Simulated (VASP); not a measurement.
## MgO2: geometry relaxation (part 2 of 4)

The same run, continued: MgO2 (12 atoms in the cell); Kohn-Sham DFT of a periodic cell, vdW-DF, VASP PAW PBE potentials, recommended, no spin polarisation (VASP 6.6.1); cutoff 600 eV, 6×6×6 k-mesh, fermi-dirac of 0.05 eV. The structure derives from a Materials Project entry.

Geometry of the input (Å; fractional positions):
```
4.8286  0.0000  0.0000
0.0000  4.8286  0.0000
0.0000  0.0000  4.8286
Mg 0.0000  0.0000  0.0000
Mg 0.5000  0.0000  0.5000
Mg 0.5000  0.5000  0.0000
Mg 0.0000  0.5000  0.5000
O  0.5894  0.9106  0.0894
O  0.9106  0.0894  0.5894
O  0.0894  0.5894  0.9106
O  0.4106  0.4106  0.4106
O  0.5894  0.5894  0.5894
O  0.9106  0.4106  0.0894
O  0.0894  0.9106  0.4106
O  0.4106  0.0894  0.9106
```

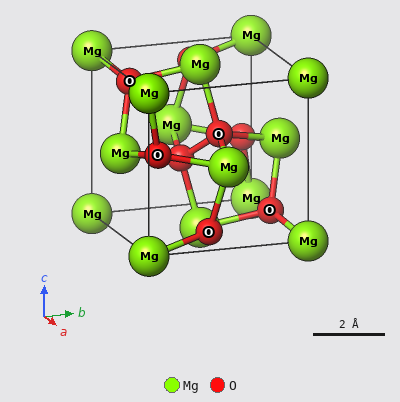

Figure 1. The input geometry (ball-and-stick view of the cell of the calculation, seen slightly off an axis).

Parts of OUTCAR, continued:
```
   k-points           NKPTS =     24   k-points in BZ     NKDIM =     24   number of bands    NBANDS=     35
   number of dos      NEDOS =    301   number of ions     NIONS =     12
   total plane-waves  NPLWV =  64000
   dimension x,y,z NGX =    40 NGY =   40 NGZ =   40
   dimension x,y,z NGXF=    80 NGYF=   80 NGZF=   80
   ions per type =               4   8
   NGX,Y,Z   is equivalent  to a cutoff of  13.77, 13.77, 13.77 a.u.
   NGXF,Y,Z  is equivalent  to a cutoff of  27.54, 27.54, 27.54 a.u.
 SYSTEM =  MgO2
   PREC   = accura    normal or accurate (medium, high low for compatibility)
   ISTART =      0    job   : 0-new  1-cont  2-samecut
   ICHARG =      2    charge: 1-file 2-atom 10-const
   ISPIN  =      1    spin polarized calculation?
   LNONCOLLINEAR =      F non collinear calculations
   LSORBIT =      F    spin-orbit coupling
   LASPH  =      T    aspherical Exc in radial PAW
   ENCUT  =  600.0 eV  44.10 Ry    6.64 a.u.   9.64  9.64  9.64*2*pi/ulx,y,z
   NELM   =     80;   NELMIN=  2; NELMDL= -5     # of ELM steps
   EDIFF  = 0.1E-05   stopping-criterion for ELM
   LREAL  =      F    real-space projection
   EDIFFG = -.1E-01   stopping-criterion for IOM
   NSW    =     40    number of steps for IOM
   IBRION =      2    ionic relax: 0-MD 1-quasi-New 2-CG
   NFREE  =      1    steps in history (QN), initial steepest desc. (CG)
   ISIF   =      3    stress and relaxation
   ISYM   =      2    0-nonsym 1-usesym 2-fastsym
   POTIM  = 0.5000    time-step for ionic-motion
   TEBEG  =    0.0;   TEEND  =   0.0 temperature during run
   PSTRESS=    0.0 pullay stress
   NELECT =      56.0000    total number of electrons
   NUPDOWN=      -1.0000    fix difference up-down
   EMIN   =  10.00;   EMAX   =-10.00  energy-range for DOS
   EFERMI =   0.00;   METHOD = LEGACY
   ISMEAR =    -1;   SIGMA  =   0.05  broadening in eV -4-tet -1-fermi 0-gaus
   EFERMI_NEDOS =   21; number of points for ismear=-14 and -15
   IALGO  =     38    algorithm
   IMIX   =      4    mixing-type and parameters
     AMIX     =   0.40;   BMIX     =  1.00
     AMIX_MAG =   1.60;   BMIX_MAG =  1.00
  volume/ion in A,a.u.               =       9.38        63.31
  Fermi-wavevector in a.u.,A,eV,Ry     =   1.297125  2.451211 22.892254  1.682533
  Thomas-Fermi vector in A             =   2.428537
   LORBIT       =      0    0 simple, 1 ext, 2 COOP (PROOUT), +10 PAW based schemes
   GGA     = RE    functional components
   LHFCALC =     F    Hartree Fock is set to
   AEXX    =    0.0000 exact exchange contribution
   IVDW_NL    =     1    kernel type
   BPARAM     = 6.3000
   IVDW    =     0    specifies the selected vdW correction
   LEPSILON=     F    determine dielectric tensor
   LRPA    =     F    only Hartree local field effects (RPA)
 conjugate gradient relaxation of ions
 non-spin polarized calculation
  energy-cutoff  :      600.00
  volume of cell :      112.58
 maximum number of plane-waves:      3840
 NGX is ok and might be reduce to    40
   NGX = 19   NGY = 19   NGZ = 19

--------------------------------------- Ionic step        1  -------------------------------------------

 number of electron      55.9999988 magnetization

 Free energy of the ion-electron system (eV)
  ---------------------------------------------------
  ext. energy  EPLUGINS =         0.00000000
  ---------------------------------------------------
  free energy    TOTEN  =       -44.70262329 eV

  energy without entropy =      -44.70262329  energy(sigma->0) =      -44.70262329

------------------------ aborting loop because EDIFF is reached ----------------------------------------

  FORCE on cell =-STRESS in cart. coord.  units (eV):
  Direction    XX          YY          ZZ          XY          YZ          ZX
  --------------------------------------------------------------------------------------
  -------------------------------------------------------------------------------------
  Total        6.6880371      6.6880371      6.6880371      0.0000000      0.0000000      0.0000000
  in kB       95.1792338     95.1792338     95.1792338      0.0000000      0.0000000      0.0000000
  external PRESSURE =      95.1792338 kB  Pullay stress =       0.0000000 kB

 VOLUME and BASIS-vectors are now :
 -----------------------------------------------------------------------------
  energy-cutoff  :      600.00
  volume of cell :      112.58
      direct lattice vectors                 reciprocal lattice vectors
     4.828612470  0.000000000  0.000000000     0.207098831  0.000000000  0.000000000
     0.000000000  4.828612470  0.000000000     0.000000000  0.207098831  0.000000000
     0.000000000  0.000000000  4.828612470     0.000000000  0.000000000  0.207098831

 POSITION                                       TOTAL-FORCE (eV/Angst)
 -----------------------------------------------------------------------------------
      0.00000      0.00000      0.00000        -0.000000     -0.000000      0.000000
      2.41431      0.00000      2.41431        -0.000000     -0.000000      0.000000
      2.41431      2.41431      0.00000        -0.000000     -0.000000      0.000000
      0.00000      2.41431      2.41431        -0.000000     -0.000000      0.000000
      2.84610      4.39682      0.43180         0.368473     -0.368473      0.368473
      4.39682      0.43180      2.84610        -0.368473      0.368473      0.368473
      0.43180      2.84610      4.39682         0.368473      0.368473     -0.368473
      1.98251      1.98251      1.98251        -0.368473     -0.368473     -0.368473
      2.84610      2.84610      2.84610         0.368473      0.368473      0.368473
      4.39682      1.98251      0.43180        -0.368473     -0.368473      0.368473
      0.43180      4.39682      1.98251         0.368473     -0.368473     -0.368473
      1.98251      0.43180      4.39682        -0.368473      0.368473     -0.368473
 -----------------------------------------------------------------------------------
    total drift:                                0.000000      0.000000      0.000000

  FREE ENERGIE OF THE ION-ELECTRON SYSTEM (eV)
  ---------------------------------------------------
  free  energy   TOTEN  =       -44.7026232868 eV

  energy  without entropy=      -44.7026232868  energy(sigma->0) =      -44.70262329

Total vdW correction in eV:     13.2170037

--------------------------------------- Ionic step        2  -------------------------------------------

 number of electron      56.0000042 magnetization

------------------------ aborting loop because EDIFF is reached ----------------------------------------

  FORCE on cell =-STRESS in cart. coord.  units (eV):
  Direction    XX          YY          ZZ          XY          YZ          ZX
  --------------------------------------------------------------------------------------
  -------------------------------------------------------------------------------------
  Total       -2.6423270     -2.6423270     -2.6423270     -0.0000000      0.0000000     -0.0000000
  in kB      -34.7265488    -34.7265488    -34.7265488     -0.0000000      0.0000000     -0.0000000
  external PRESSURE =     -34.7265488 kB  Pullay stress =       0.0000000 kB

 VOLUME and BASIS-vectors are now :
 -----------------------------------------------------------------------------
  energy-cutoff  :      600.00
  volume of cell :      121.91
      direct lattice vectors                 reciprocal lattice vectors
     4.958441250  0.000000000  0.000000000     0.201676283 -0.000000000 -0.000000000
     0.000000000  4.958441250 -0.000000000    -0.000000000  0.201676283  0.000000000
     0.000000000  0.000000000  4.958441250    -0.000000000  0.000000000  0.201676283

 POSITION                                       TOTAL-FORCE (eV/Angst)
 -----------------------------------------------------------------------------------
      4.95844      4.95844      0.00000        -0.000000     -0.000000      0.000000
      2.47922      4.95844      2.47922        -0.000000     -0.000000      0.000000
      2.47922      2.47922      0.00000         0.000000     -0.000000      0.000000
      4.95844      2.47922      2.47922         0.000000     -0.000000      0.000000
      2.94088      4.49678      0.46166        -0.534612      0.534612     -0.534612
      4.49678      0.46166      2.94088         0.534612     -0.534612     -0.534612
      0.46166      2.94088      4.49678        -0.534612     -0.534612      0.534612
      2.01756      2.01756      2.01756         0.534612      0.534612      0.534612
      2.94088      2.94088      2.94088        -0.534612     -0.534612     -0.534612
      4.49678      2.01756      0.46166         0.534612      0.534612     -0.534612
      0.46166      4.49678      2.01756        -0.534612      0.534612      0.534612
      2.01756      0.46166      4.49678         0.534612     -0.534612      0.534612
 -----------------------------------------------------------------------------------
    total drift:                               -0.000000      0.000000     -0.000000

  FREE ENERGIE OF THE ION-ELECTRON SYSTEM (eV)
  ---------------------------------------------------
  free  energy   TOTEN  =       -44.7914184013 eV

  energy  without entropy=      -44.7914184013  energy(sigma->0) =      -44.79141840

Total vdW correction in eV:     13.5652997

--------------------------------------- Ionic step        3  -------------------------------------------

 number of electron      56.0000016 magnetization

------------------------ aborting loop because EDIFF is reached ----------------------------------------

  FORCE on cell =-STRESS in cart. coord.  units (eV):
  Direction    XX          YY          ZZ          XY          YZ          ZX
  --------------------------------------------------------------------------------------
  -------------------------------------------------------------------------------------
  Total        1.1173553      1.1173553      1.1173553      0.0000000      0.0000000      0.0000000
  in kB       15.2021362     15.2021362     15.2021362      0.0000000      0.0000000      0.0000000
  external PRESSURE =      15.2021362 kB  Pullay stress =       0.0000000 kB

 VOLUME and BASIS-vectors are now :
 -----------------------------------------------------------------------------
  energy-cutoff  :      600.00
  volume of cell :      117.76
      direct lattice vectors                 reciprocal lattice vectors
     4.901538483  0.000000000  0.000000000     0.204017576 -0.000000000 -0.000000000
     0.000000000  4.901538483 -0.000000000    -0.000000000  0.204017576  0.000000000
     0.000000000  0.000000000  4.901538483    -0.000000000  0.000000000  0.204017576

 POSITION                                       TOTAL-FORCE (eV/Angst)
 -----------------------------------------------------------------------------------
      0.00000      0.00000      0.00000         0.000000      0.000000      0.000000
      2.45077      0.00000      2.45077         0.000000      0.000000      0.000000
      2.45077      2.45077      0.00000         0.000000      0.000000      0.000000
      0.00000      2.45077      2.45077         0.000000      0.000000      0.000000
      2.89943      4.45288      0.44866        -0.213958      0.213958     -0.213958
      4.45288      0.44866      2.89943         0.213958     -0.213958     -0.213958
      0.44866      2.89943      4.45288        -0.213958     -0.213958      0.213958
      2.00211      2.00211      2.00211         0.213958      0.213958      0.213958
      2.89943      2.89943      2.89943        -0.213958     -0.213958     -0.213958
      4.45288      2.00211      0.44866         0.213958      0.213958     -0.213958
      0.44866      4.45288      2.00211        -0.213958      0.213958      0.213958
      2.00211      0.44866      4.45288         0.213958     -0.213958      0.213958
 -----------------------------------------------------------------------------------
    total drift:                                0.000000      0.000000     -0.000000

  FREE ENERGIE OF THE ION-ELECTRON SYSTEM (eV)
  ---------------------------------------------------
  free  energy   TOTEN  =       -44.8900996265 eV

  energy  without entropy=      -44.8900996264  energy(sigma->0) =      -44.89009963

Total vdW correction in eV:     13.4143117

--------------------------------------- Ionic step        4  -------------------------------------------

 number of electron      55.9999980 magnetization

------------------------ aborting loop because EDIFF is reached ----------------------------------------

  FORCE on cell =-STRESS in cart. coord.  units (eV):
  Direction    XX          YY          ZZ          XY          YZ          ZX
  --------------------------------------------------------------------------------------
  -------------------------------------------------------------------------------------
  Total       -0.2510582     -0.2510582     -0.2510582     -0.0000000     -0.0000000     -0.0000000
  in kB       -3.3496602     -3.3496602     -3.3496602     -0.0000000     -0.0000000     -0.0000000
  external PRESSURE =      -3.3496602 kB  Pullay stress =       0.0000000 kB

 VOLUME and BASIS-vectors are now :
 -----------------------------------------------------------------------------
  energy-cutoff  :      600.00
  volume of cell :      120.08
      direct lattice vectors                 reciprocal lattice vectors
     4.933571446 -0.000000000  0.000000000     0.202692919 -0.000000000 -0.000000000
     0.000000000  4.933571446 -0.000000000     0.000000000  0.202692919 -0.000000000
     0.000000000  0.000000000  4.933571446    -0.000000000  0.000000000  0.202692919

 POSITION                                       TOTAL-FORCE (eV/Angst)
 -----------------------------------------------------------------------------------
      0.00000      0.00000      0.00000        -0.000000     -0.000000      0.000000
      2.46679      0.00000      2.46679        -0.000000     -0.000000      0.000000
      2.46679      2.46679      0.00000        -0.000000     -0.000000      0.000000
      0.00000      2.46679      2.46679        -0.000000     -0.000000      0.000000
      2.91052      4.48984      0.44374         0.025074     -0.025074      0.025074
      4.48984      0.44374      2.91052        -0.025074      0.025074      0.025074
      0.44374      2.91052      4.48984         0.025074      0.025074     -0.025074
      2.02305      2.02305      2.02305        -0.025074     -0.025074     -0.025074
      2.91052      2.91052      2.91052         0.025074      0.025074      0.025074
      4.48984      2.02305      0.44374        -0.025074     -0.025074      0.025074
      0.44374      4.48984      2.02305         0.025074     -0.025074     -0.025074
      2.02305      0.44374      4.48984        -0.025074      0.025074     -0.025074
 -----------------------------------------------------------------------------------
    total drift:                                0.000000      0.000000     -0.000000

  FREE ENERGIE OF THE ION-ELECTRON SYSTEM (eV)
  ---------------------------------------------------
  free  energy   TOTEN  =       -44.9161122180 eV

  energy  without entropy=      -44.9161122179  energy(sigma->0) =      -44.91611222

Total vdW correction in eV:     13.5048442

--------------------------------------- Ionic step        5  -------------------------------------------

 number of electron      55.9999985 magnetization

------------------------ aborting loop because EDIFF is reached ----------------------------------------

  FORCE on cell =-STRESS in cart. coord.  units (eV):
  Direction    XX          YY          ZZ          XY          YZ          ZX
  --------------------------------------------------------------------------------------
  -------------------------------------------------------------------------------------
  Total       -0.0804801     -0.0804801     -0.0804801      0.0000000      0.0000000      0.0000000
  in kB       -1.0766291     -1.0766291     -1.0766291      0.0000000      0.0000000      0.0000000
  external PRESSURE =      -1.0766291 kB  Pullay stress =       0.0000000 kB

 VOLUME and BASIS-vectors are now :
```

Command: `mpirun -np 1 vasp_std > vasp.out`.
